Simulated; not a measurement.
```
CELL_PARAMETERS angstrom
3.75463 0.00000 0.00000
-1.87731 3.25160 0.00000
0.00000 0.00000 23.87522
ATOMIC_POSITIONS crystal
Se 0.66667 0.33333 0.18848
Zr 0.00000 0.00000 0.25524
Se 0.33333 0.66667 0.32199
Se 0.66667 0.33333 0.46482
Zr 0.33333 0.66667 0.53157
Se 0.00000 0.00000 0.59833
```

A point of a scan over the structure, not its minimum; PAW files of the earlier set (soft_1).

Theory: DFT PBE+D3(BJ), scalar-relativistic, plane waves, PAW.

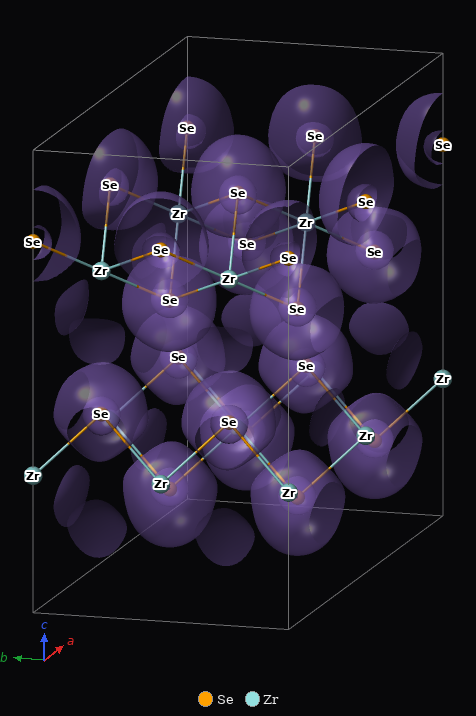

ZrSe$_{2}$ (slab). Isosurface of the ELF at 0.6 (purple), seen at an oblique angle. Only the valence region is drawn (cores and ρ < 0.01 e/Å³ removed). Sticks mark near contacts.

Core electrons are frozen (PAW), and the valence fields are smoothed inside the atomic spheres.

Question: Describe the localisation domains.

Answer: At this value the surface marks out four regions wrapped around Se (the valence shell of each), counted in one cell of 6 atoms. Counts are for one cell; the picture repeats the cell along the surface.

Values along some short contacts:
Zr–Se (2.69 Å): the ELF is about 0.45 at the midpoint.

Time and hardware: the PBE+D3(BJ) single point behind this (6 atoms in its input) took 24 s (wall time) on one thread of Arm Neoverse V2, with a peak memory of 0.49 GiB. Launch command: `dft run input.yaml --threads 1 --pin off --max-ram 3072MiB --backend cpu --events-out ev --progress --plain --runs-dir out`. The host was shared, so the time is rough. The program was a development build.
